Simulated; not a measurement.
```
CELL_PARAMETERS angstrom
0.00000 0.00000 -6.86332
4.16154 -7.20800 0.00000
-8.32308 0.00000 0.00000
ATOMIC_POSITIONS crystal
Eu 0.99837 0.50114 0.50057
Eu 0.99837 0.99943 0.50057
Eu 0.00404 0.50000 0.00000
Eu 0.99837 0.99943 0.99886
Al 0.35889 0.66295 0.32590
Al 0.35889 0.17410 0.83705
Al 0.35889 0.66295 0.83705
Al 0.63145 0.32938 0.17062
Al 0.63145 0.84125 0.17062
Al 0.63145 0.32938 0.65875
Al 0.63627 0.83333 0.66667
Si 0.75431 0.16667 0.33333
Si 0.73810 0.66528 0.33056
Si 0.73810 0.16944 0.83472
Si 0.73810 0.66528 0.83472
Si 0.26593 0.32469 0.17531
Si 0.26593 0.85061 0.17531
Si 0.26593 0.32469 0.64939
Si 0.26305 0.83333 0.66667
```

No Hubbard U on the f states and no spin–orbit coupling; spin-polarised.

Theory: DFT PBEsol, scalar-relativistic, plane waves, PAW.

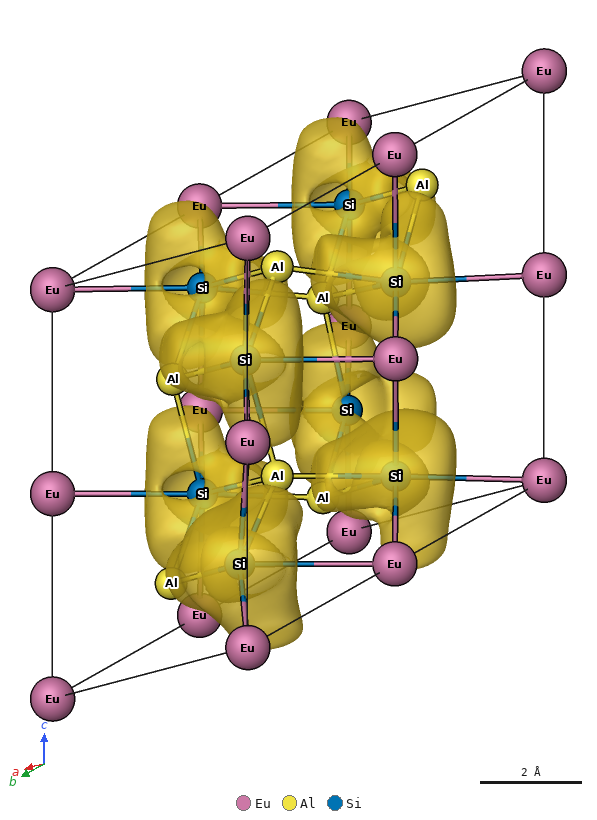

Eu$_{4}$Al$_{7}$Si$_{8}$ (cell with a defect). Isosurface of the electron localisation function at 0.7 (yellow), seen at an oblique angle. Only the valence region is drawn (cores and ρ < 0.01 e/Å³ removed). Sticks mark near contacts.

Describe the localisation domains.

The ELF exceeds this value in eight regions on Si in which the atom's valence shell and bonds are merged, counted in one cell of 19 atoms. Regions shared between cells count once. Along the contacts the grid gives the following. Al–Si (2.49 Å): the ELF peaks at about 0.90 between the atoms. Eu–Si (2.94 Å): the ELF peaks at about 0.75 in the valence shell of Si, 1.0 Å from its nucleus, and drops to about 0.15 between the two atoms.

Metal or insulator at this level of theory?

It has no gap at the Fermi level in this calculation.

The PBEsol relaxation behind this (19 atoms in its input) took 29 s of wall time on 8 threads of Intel Xeon 6975P-C (Granite Rapids), with a peak memory of 2 GiB. Command: `dft run input.yaml --threads 8 --pin off --max-ram 14336MiB --backend cpu --events-out ev --progress --plain --runs-dir out`. The host was shared with other jobs. The program was a development build.
